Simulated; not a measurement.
System: Ca.

Computed with an electronic-structure code: structures of one element relaxed from several starts, energies per atom over the lowest found; plane waves with PAW datasets, scalar-relativistic, 0 K, zero pressure, differences under 4 meV/atom not resolved, mostly without spin and no moment found where it was tried; k meshes differ from cell to cell, which blurs steps of a few meV. Level: r2SCAN.

```json
{"setting": "wave cutoff", "value": "500 eV"}
```

The lowest cell of each common structure type is shown, the nine lowest types at most, among those that were run; symmetric cells are held by their symmetry and may be saddle points.

Describe the result: the energies of relaxed structures above the lowest found. The cases: fcc; hcp; bcc; omega; simple hexagonal; dhcp; beta-tin; 9R (Sm type); A15.

The lowest is fcc; among the types shown, next come 9R (Sm type), dhcp and hcp, from 5.3 meV/atom up. In rising order: fcc (0.0); 9R (Sm type) (5.3), dhcp (6.6) and hcp (7.4), within 4 of each other; bcc (16.6); A15 (47.6); omega (51.6); simple hexagonal (232.1); beta-tin (259.0), in meV/atom.

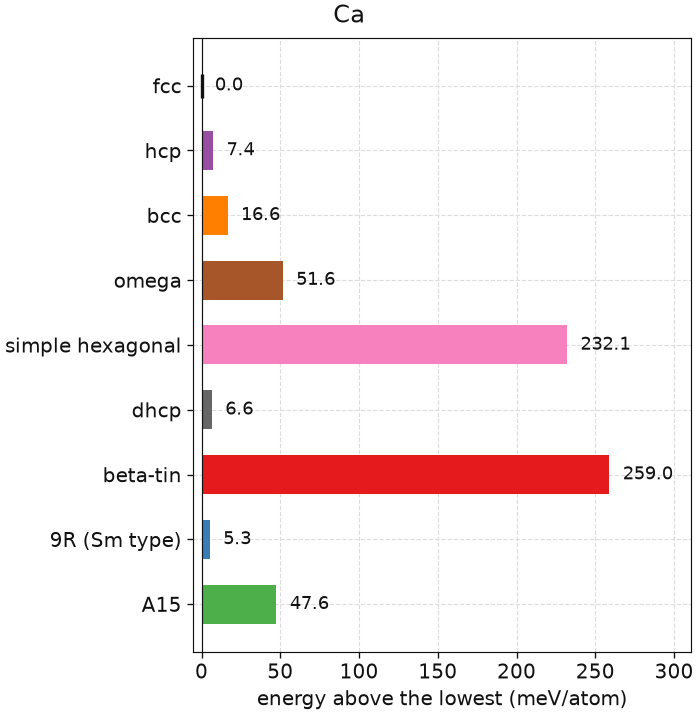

Caveats: the lowest cell of this level need not be the phase observed; 2 cells of other types, from 132 meV/atom up, lie in this range and aren't shown.

Time and hardware: 14 timed runs behind this (r2SCAN cell relaxation) took 19 s to 4.9 min of wall time each (median 86 s), on 1 to 4 threads of Arm Neoverse V1 (where recorded). Some hosts were shared, and the program was a development build.
